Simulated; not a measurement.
**A series of single points on Ir**

System: Ir (1 atom in the cell).
Method: DFT LDA, scalar-relativistic, plane waves, PAW, no spin polarisation.

The 5 runs differ only in the geometry, by a strain of the cell at fixed fractional positions. Against run 3, the strain is εxy = 0.06 η, εyy = 0.06 η, εyz = 0.99 η and εzz = 0.06 η. The structure derives from an entry of the Crystallography Open Database.

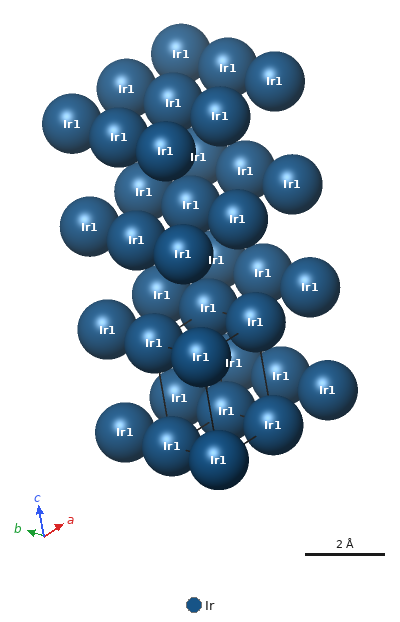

Figure 1. The structure of run 3 (spheres-only view of the cell of the calculation, set on other vectors, repeated 2 × 2 × 3, seen slightly off an axis; atoms are numbered from 1 in the order of the input).

### Input of run 3
```yaml
crystal:
  lattice:
    - [-0.2095945338, 1.8006075858, 1.8006075858]
    - [1.6958103189, -0.1047972669, 1.6958103189]
    - [1.9054048527, 1.9054048527, -0.3143918007]
  atoms:
    - { symbol: Ir, position: [0.0, 0.0, 0.0] }
basis:
  ecutwfc: 420
kpoints:
  mp_grid: { grid: [20, 20, 20] }
hamiltonian:
  xc: lda
scf:
  occupations: { method: gaussian, width: 0.15 }
output:
  forces: true
  stress: true
  eigenvalues: true
```

Command:
```bash
dft run input.yaml --threads 1 --pin off --max-ram 2048MiB --backend cpu --events-out ev --progress --plain --runs-dir out
```

Run 4 differs from it as follows:
```diff
-    - [-0.2095945338, 1.8006075858, 1.8006075858]
-    - [1.6958103189, -0.1047972669, 1.6958103189]
-    - [1.9054048527, 1.9054048527, -0.3143918007]
+    - [-0.2095945338, 1.8530062193, 1.8530062193]
+    - [1.6958103189, -0.0523986334, 1.6958103189]
+    - [1.9054048527, 1.9054048527, -0.2619931672]
```

### Results, with one run withheld

```csv
run,strain parameter η (%),"free energy per atom, from the lowest run given (meV)",pressure (GPa)
1,−5.5845,512.40,51.21
2,−2.7922,288.17,40.40
3,0.0000,129.46,32.82
4,2.7922,?,?
5,5.5845,0.00,26.76
```

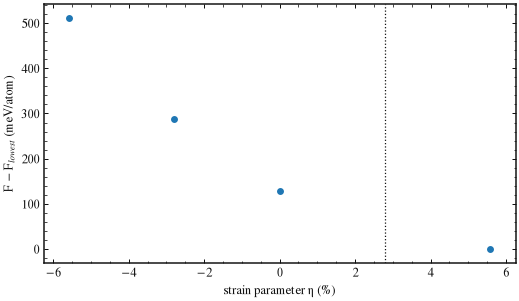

Figure 2. Free energy per atom of the runs given; the dotted line marks run 4.

Estimate the energy of run 4 from the others.

A quadratic polynomial in the coordinate, fitted to the 4 runs given, misses them by at most 0.62 meV per atom. With x = η + 0.6980, it reads F = 162.98 − 51.54 x + 4.0764 x² (meV per atom). At run 4 it gives 32.75 meV per atom, and the run itself gives 32.91. The fit has no minimum inside this range.

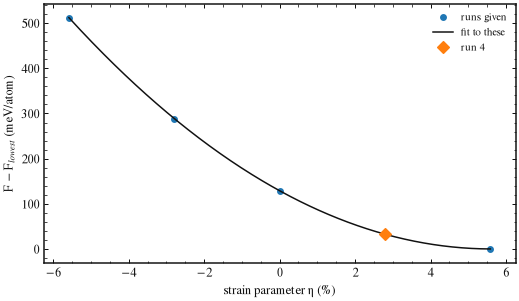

Figure 3. The fit and the withheld run.

### Output, shortened to warnings, some set-up lines, iterations and results (run 4)
```
Basis set: ecut = 420 eV, 273 PW (Γ)
Symmetry: 2 space group operations
k-points: 4004 of 8000
Initial density: superposition of atomic densities (neutral atoms: chi_scale 0, normalization atom), corrected by the library's trained network
[...]
SCF iter   1: F=—  HF=-11662.738381 eV  |F-HF|=—  |Δ(HF+E_count)|=         —  Δρ=1.03e-2  dr2=3.59e-3  ethr=1.77e-3  ⟨swp⟩=5.0  Hψ=259509  notcnv=0
SCF iter   2: F=—  HF=-11662.737697 eV  |F-HF|=—  |Δ(HF+E_count)|=   6.84e-4  Δρ=5.28e-3  dr2=9.73e-4  ethr=2.11e-5  ⟨swp⟩=1.1  Hψ=84708  notcnv=0
SCF iter   3: F=—  HF=-11662.737530 eV  |F-HF|=—  |Δ(HF+E_count)|=   1.68e-4  Δρ=2.85e-4  dr2=3.57e-6  ethr=5.72e-6  ⟨swp⟩=1.8  Hψ=69391  notcnv=0
SCF iter   4: F=—  HF=-11662.737529 eV  |F-HF|=—  |Δ(HF+E_count)|=   7.80e-7  Δρ=7.14e-5  dr2=4.41e-7  ethr=2.10e-8  ⟨swp⟩=2.3  Hψ=85057  notcnv=0
SCF iter   5: F=-11662.737529 eV  HF=-11662.737529 eV  |F-HF|=1.46e-8  |Δ(HF+E_count)|=   1.54e-7  Δρ=1.38e-5  dr2=1.98e-8  ethr=2.59e-9  ⟨swp⟩=2.8  Hψ=83900  notcnv=0
SCF iter   6: F=-11662.737529 eV  HF=-11662.737529 eV  |F-HF|=5.02e-10  |Δ(HF+E_count)|=   6.24e-9  Δρ=3.56e-6  dr2=7.65e-10  ethr=1.17e-10  ⟨swp⟩=2.8  Hψ=173335  notcnv=0
SCF 1 converged in 6 iterations: F = -11662.737529 eV  dr2 = 7.65e-10
SCF converged after 6 iterations
Free energy (F): -11662.737529 eV
Harris-Foulkes:  -11662.737529 eV  (|F-HF|=5.02e-10)
Internal energy: -11662.723720 eV  (E = F + TS)
E sigma→0 (E₀):  -11662.730624 eV
Entropy (-TS):   -0.013809 eV (-13.809 meV/atom)
Fermi energy:    26.447768 eV
--- Per-component energies (eV) ---
  E_band       = -71.921230
  E_kinetic    = 627.727639
  E_local      = -1059.444632  (includes V_loc(G=0)·N_el)
  E_nonlocal   = 80.725221
  E_hartree    = 409.840305
  E_xc         = -267.693422
  E_vxc        = -301.534925  (∫ρ·V_xc dr)
  E_paw        = -8953.936999  (= ΣΔE_a)
  E_vpaw       = -239.074295  (= ΣTr[D̂ρ^β])
  E_aug_tail   = 0.000044  (compensation charges beyond the density's cutoff)
  E_ewald      = -2500.353479
  E_core_change = 0.411602  (= ΣΔE_core)
  E_smearing   = -0.013809  (= −TS)
  E_closure    = -0.000000  (closes the sum)
  Σ components = -11662.737529   (vs F -11662.737529, Δ=0.00e0)
--- Forces (eV/Å), atoms counted from 1 ---
  atom   1  Ir     0.00000000     0.00000000     0.00000000
  max |Σ_I F_I| component: 0.00e0 eV/Å
--- Stress (GPa, compression-positive) ---
       40.883965       0.539172      61.767871
        0.539173       0.732141      13.085671
       61.767871      13.085672      43.229898
  P = ⅓ Tr σ = 28.2820 GPa (282.820 kbar)
```

Notes: Spin–orbit coupling is left out, which matters for Ir.

Time and hardware: 5 timed runs behind this (LDA single point) took 10 to 34 s of wall time each (median 30 s), on one thread of AMD EPYC 7R43 (Zen 3). The hosts were shared, and the program was a development build.
